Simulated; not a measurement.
Input of the run:

```yaml
crystal:
  lattice:
    - [5.5822227355, 0.0, 0.0]
    - [-2.7911113678, 4.8343466985, 0.0]
    - [0.0, 0.0, 6.08246788]
  atoms:
    - { symbol: Ti, position: [0.46693675, 0.0, 0.3333333333] }
    - { symbol: Ti, position: [0.0, 0.46693675, 0.6666666667] }
    - { symbol: Ti, position: [0.53306325, 0.53306325, 0.0] }
    - { symbol: O, position: [0.58106572, 0.85143318, 0.1206639333] }
    - { symbol: O, position: [0.72963254, 0.14856682, 0.5460027333] }
    - { symbol: O, position: [0.27036746, 0.41893428, 0.7873306] }
    - { symbol: O, position: [0.85143318, 0.58106572, 0.8793360667] }
    - { symbol: O, position: [0.14856682, 0.72963254, 0.4539972667] }
    - { symbol: O, position: [0.41893428, 0.27036746, 0.2126694] }
hamiltonian:
  xc: pbesol
  pseudopotentials: { kind: paw }
  hubbard: { sites: [{ species: Ti, l: d, u_eff: 3.0 }] }
kpoints:
  mp_grid: { grid: [6, 6, 5] }
  band_path:
    path:
      - [[0.0, 0.0, 0.0], [0.5, 0.0, 0.0], [0.3333333333, 0.3333333333, 0.0], [0.0, 0.0, 0.0], [0.0, 0.0, 0.5], [0.5, 0.0, 0.5], [0.3333333333, 0.3333333333, 0.5], [0.0, 0.0, 0.5]]
      - [[0.5, 0.0, 0.5], [0.5, 0.0, 0.0]]
      - [[0.3333333333, 0.3333333333, 0.0], [0.3333333333, 0.3333333333, 0.5]]
    npoints: 10
scf:
  occupations: { method: fermi_dirac, width: 0.05 }
  n_extra_bands: 22
output:
  forces: true
  stress: true
  eigenvalues: true
  fatbands: true
```

System: TiO$_{2}$, space group P3_121 (No. 152), 9 atoms in the cell.

Method: PBEsol, Ti d U = 3 eV, built-in PAW, no spin polarisation, no spin-orbit coupling, 6×6×5 k mesh, 420 eV cutoff, Fermi-Dirac smearing of 0.05 eV.

What does the calculation give for the electronic structure? The path is Γ–M–K–Γ–A–L–H–A|L–M|K–H.

The material is gapped. The gap along this path is 3.86 eV and direct: both edges lie at A. At Γ the lowest conduction band lies only 0.04 eV higher. At M the top valence band lies only 0.03 eV lower. The top valence level at A is a single band, not degenerate (spin aside). The next level lies only 0.05 eV lower. The top valence band spans 0.4 eV and the lowest conduction band 0.7 eV. The direct gaps are 3.99 eV at K, 4.08 eV at M and 3.86 eV at A.

The PAW data sets were made with another functional. The usual form of TiO2 is rutile or anatase.

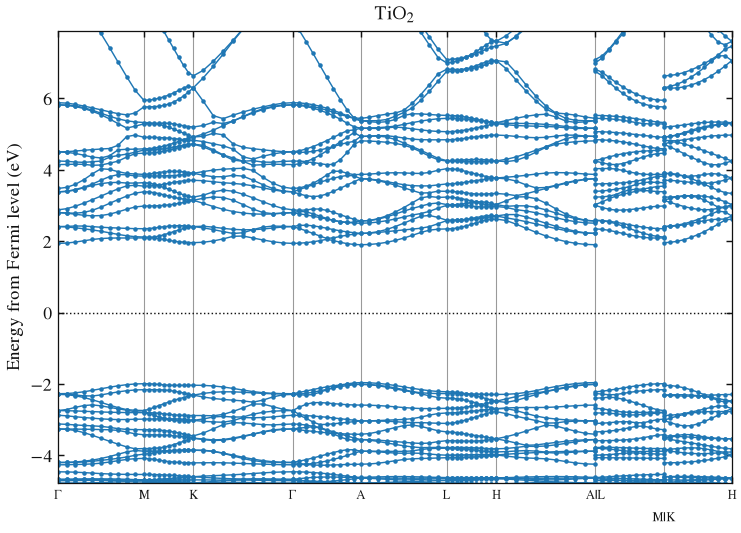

Band structure. Energies are counted from the Fermi level.

The PBEsol+U band structure behind this (9 atoms in its input) took 28 s on 4 threads of Arm Neoverse V2, with a peak memory of 1.1 GiB. The command was `dft run input.yaml --threads 4 --pin off --max-ram 11264MiB --backend cpu --events-out ev --progress --plain --runs-dir out`. The host was shared, and the program was a development build.
